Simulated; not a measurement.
Consider Cr$_{2}$O$_{3}$.

The calculation's input:

```
crystal:
  lattice:
    - [2.4785, 1.4309626422, 4.5307666667]
    - [-2.4785, 1.4309626422, 4.5307666667]
    - [0.0, -2.8619252844, 4.5307666667]
  atoms:
    - { symbol: Cr, position: [0.34748, 0.34748, 0.34748], spin: 3.0 }
    - { symbol: Cr, position: [0.15252, 0.15252, 0.15252], spin: -3.0 }
    - { symbol: Cr, position: [0.65252, 0.65252, 0.65252], spin: 3.0 }
    - { symbol: Cr, position: [0.84748, 0.84748, 0.84748], spin: -3.0 }
    - { symbol: O, position: [0.5558, 0.25, 0.9442] }
    - { symbol: O, position: [0.25, 0.9442, 0.5558] }
    - { symbol: O, position: [0.9442, 0.5558, 0.25] }
    - { symbol: O, position: [0.4442, 0.75, 0.0558] }
    - { symbol: O, position: [0.75, 0.0558, 0.4442] }
    - { symbol: O, position: [0.0558, 0.4442, 0.75] }
hamiltonian:
  xc: pbesol
  pseudopotentials: { kind: paw }
magnetization:
  spin_polarized: true
kpoints:
  mp_grid: { grid: [7, 7, 7] }
scf:
  occupations: { method: fermi_dirac, width: 0.05 }
output:
  forces: true
  stress: true
  eigenvalues: true
  write_density: true
  write_potential: true
  elf: true
  volumetric_format: npy
```

Command:

```sh
dft run input.yaml --threads 4 --pin off --max-ram 11264MiB --backend cpu --events-out ev --progress --plain --runs-dir out
```

Below, planes, directions and counts refer to the cell of the magnetic structure (a = 4.96 Å, b = 4.96 Å, c = 13.59 Å, α = 90.00°, β = 90.00°, γ = 120.00°).

Space group R-3c (the run itself found R-3); not relaxed (largest force 0.4 eV/Å); computed pressure about −5 GPa in this cell; the SCF solution may not be the lowest one; the program warned that another magnetic order may lie lower; spin-polarised.

Theory: Kohn-Sham DFT of a periodic cell, PBEsol, built-in PAW.

Q: What can the converged valence pseudo-density, electron localisation function and spin density tell about the bonding?

A: Cr–O (1.96 Å): ρ is about 0.64 e/Å³ halfway; the ELF peaks at about 0.85 in the valence shell of O, 0.6 Å from its nucleus, and is about 0.20 at the midpoint (no shared electron pair shows on this line).
Cr–O (2.01 Å): ρ at the midpoint is about 0.58 e/Å³; the ELF peaks at about 0.85 in the valence shell of O, 0.6 Å from its nucleus, and is about 0.20 at the midpoint (no localised pair shows between them).
The largest spin moments sit on Cr: +2.2 μB (×6) and −2.2 μB (×6) in one cell of 30 atoms: antiferromagnetic in this solution, which needn't be the ground state, with every nearest magnetic neighbour opposed. The cell of the calculation (10 atoms) carries 0.0 μB of net spin moment.

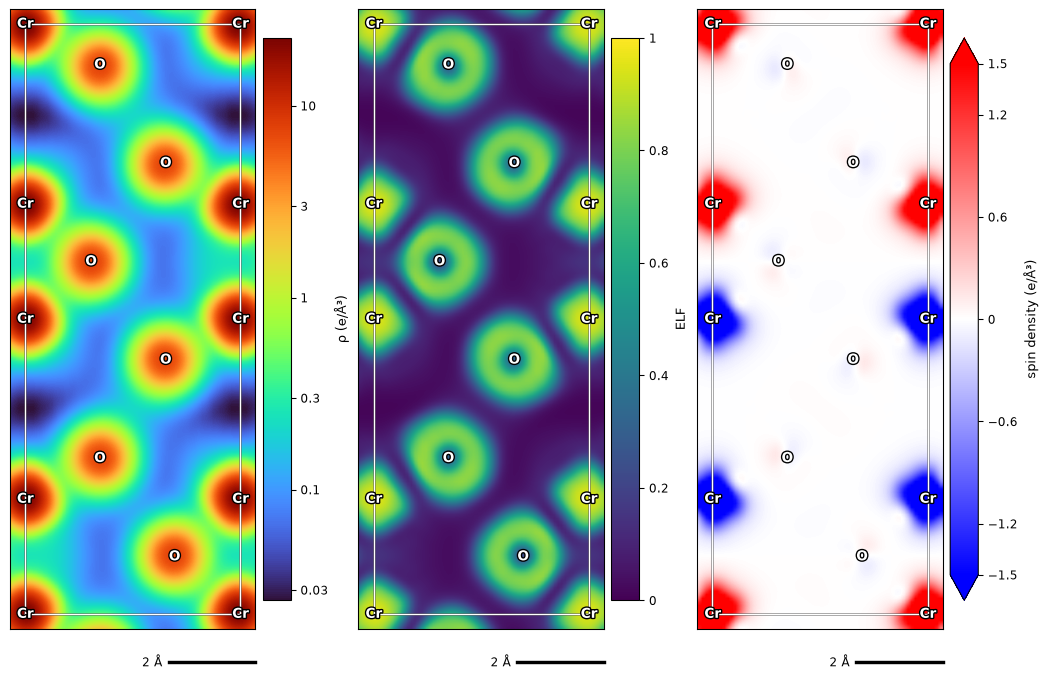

Computed valence pseudo-density, electron localisation function and spin density on the (010) plane of the cell of the magnetic structure, in this order. 

Core electrons are frozen (PAW), and the valence fields are smoothed inside the atomic spheres.

Time and hardware: the PBEsol single point behind this (10 atoms in its input) took 22 s of wall time on 4 threads of Arm Neoverse V2, with a peak memory of 0.85 GiB. The host was shared, so the time is rough. The program was a development build.
